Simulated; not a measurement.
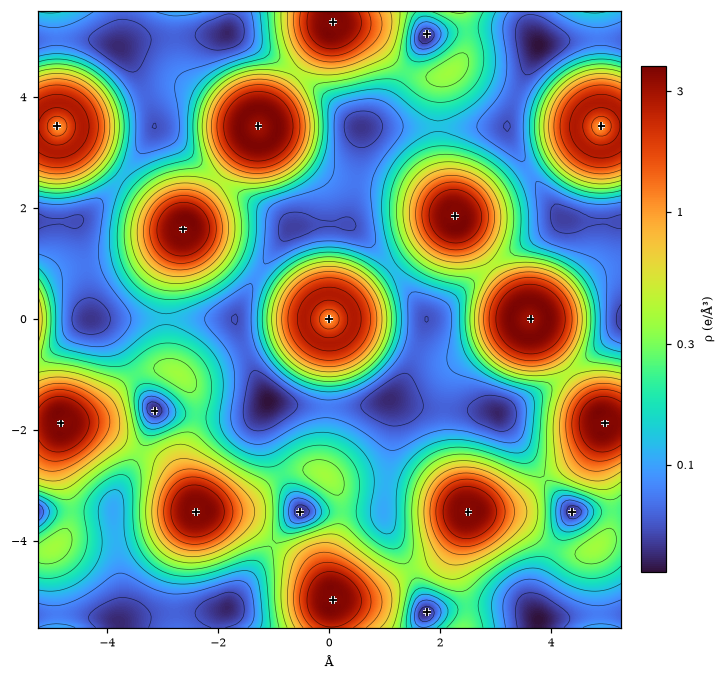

The valence pseudo-density on a plane through atoms (crosses mark nuclei in the plane).

All numbers below come from DFT r2SCAN, scalar-relativistic, plane waves, PAW.

Candidates:
A. SrYSi₄N₇, a = 6.02 Å, b = 6.02 Å, c = 9.81 Å, α = 90.00°, β = 90.00°, γ = 120.00°. Space group P6₃mc.
B. Si, a = 2.72 Å, b = 2.72 Å, c = 4.70 Å, α = 90.00°, β = 90.00°, γ = 120.00°. Space group P6₃/mmc; a structure from a database of computed crystals, not necessarily the ambient phase; changed on purpose from its base cell (volume × 1.10, shape and atoms relaxed); computed pressure about −7 GPa in this cell.
C. TiTe₂ (slab), a = 3.68 Å, b = 3.68 Å, c = 32.92 Å, α = 90.00°, β = 90.00°, γ = 120.00°. Computed without spin polarisation.

**Which candidate gave the map?**

Candidate A: SrYSi₄N₇ on the (110) plane of the conventional cell, which holds Sr, Y, Si and N. Si–N (1.70 Å): ρ at the midpoint is about 1.2 e/Å³. Y–N (2.30 Å): ρ at the midpoint is about 0.44 e/Å³.

Time and hardware: 3 timed runs behind this (inputs of 2 to 26 atoms) took 18 to 89 s of wall time each, on 1 to 8 threads of Intel Xeon Platinum 8488C (Sapphire Rapids) or Intel Xeon at 2.7 GHz. The hosts were shared, so the times are rough. The program was a development build.
